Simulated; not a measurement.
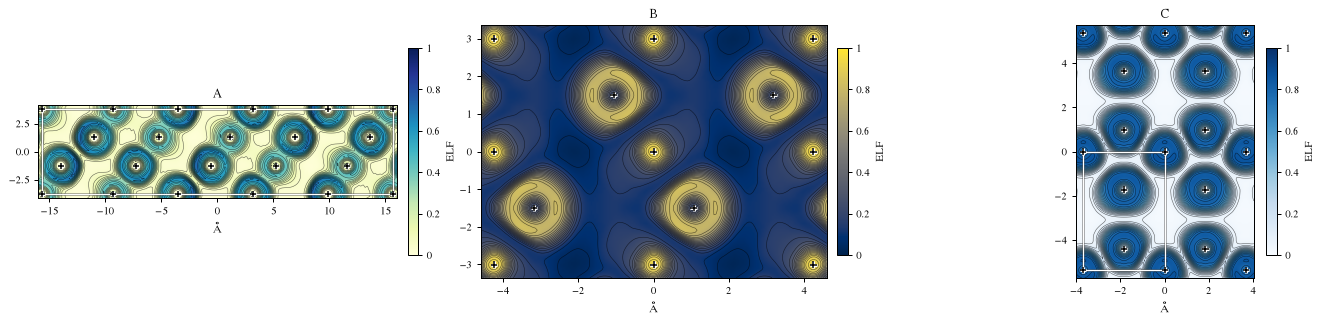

The ELF of 3 systems, each on a plane through atoms (crosses mark nuclei in the plane).

All numbers below come from an electronic-structure code, DFT, PBE, plane waves, PAW.

System 1: HfO$_{2}$, the (010) plane of the conventional cell. Space group P4₂/nmc; a cell that goes back to a database of computed crystals (as listed there, or changed since), not necessarily the ambient phase; started from the database structure prototype, which need not be the ambient phase; changed on purpose from its base cell (hydrostatic strain +3.0%); computed pressure about −9 GPa in this cell.

```
CELL_PARAMETERS angstrom
3.68399 0.00000 0.00000
0.00000 3.68399 0.00000
0.00000 0.00000 5.35829
ATOMIC_POSITIONS crystal
Hf 0.50000 0.50000 0.50000
Hf 0.00000 0.00000 0.00000
O 0.00000 0.50000 0.67947
O 0.50000 0.00000 0.82053
O 0.50000 0.00000 0.32053
O 0.00000 0.50000 0.17947
```

System 2: Bi$_{2}$Te$_{3}$, the (110) plane of the conventional cell. Space group R-3m; started from the tetradymite prototype, which need not be the ambient phase.

```
Bi Te
1.0
     4.39145    0.00000    0.00000
    -2.19573    3.80311    0.00000
     0.00000    0.00000   31.36063
Bi Te
6 9
Cartesian
  0.0000 2.5354 2.0394
  0.0000 0.0000 12.4928
  2.1957 1.2677 22.9463
  0.0000 2.5354 8.4144
  0.0000 0.0000 18.8678
  2.1957 1.2677 29.3213
  0.0000 0.0000 6.6983
  2.1957 1.2677 17.1521
  0.0000 2.5354 27.6055
  2.1957 1.2677 3.7551
  0.0000 2.5354 14.2086
  0.0000 0.0000 24.6623
  0.0000 0.0000 0.0000
  2.1957 1.2677 10.4534
  0.0000 2.5354 20.9072
```

System 3: Cu$_{2}$O, the (11̄0) plane of the conventional cell. Space group Pn-3m; a cell that goes back to a database of computed crystals (as listed there, or changed since), not necessarily the ambient phase; started from the database structure prototype, which need not be the ambient phase; computed pressure about 4 GPa in this cell; computed without spin polarisation.

```xyz
6
Lattice="4.2461 0.0000 0.0000 0.0000 4.2461 0.0000 0.0000 0.0000 4.2461" Properties=species:S:1:pos:R:3 pbc="T T T"
Cu    1.0615    1.0615    3.1846
Cu    3.1846    1.0615    1.0615
Cu    1.0615    3.1846    1.0615
Cu    3.1846    3.1846    3.1846
O     2.1230    2.1230    2.1230
O     0.0000    0.0000    0.0000
```

Q: Match each panel to its system.

A: Panel A is system 2, Bi$_{2}$Te$_{3}$: the plane holds Bi and Te. Bi–Te (3.06 Å): the ELF peaks at about 0.65 in the valence shell of Te, 1.3 Å from its nucleus, and drops to about 0.35 between the two atoms. Panel B is system 3, Cu$_{2}$O: the plane holds Cu and O. Cu–O (1.84 Å): the ELF peaks at about 0.85 in the valence shell of O, 0.6 Å from its nucleus, and is about 0.25 at the midpoint (no localised pair shows between them). Panel C is system 1, HfO$_{2}$: the plane holds Hf and O. Hf–O (2.08 Å): the ELF peaks at about 0.85 in the valence shell of O, 0.6 Å from its nucleus, and drops to about 0.20 between the two atoms; no shared electron pair shows on this line.

Timing: 3 timed runs behind this (PBE single point; inputs of 5 to 6 atoms) took 2.2 to 15 s of wall time each, on 2 threads of AMD EPYC 7R13 (Zen 3). Launch command of the longest: `dft run input.yaml --threads 2 --pin off --max-ram 29491MiB --backend cpu --events-out ev --progress --plain --runs-dir out`. The hosts were shared, so the times are rough. The program was a development build.
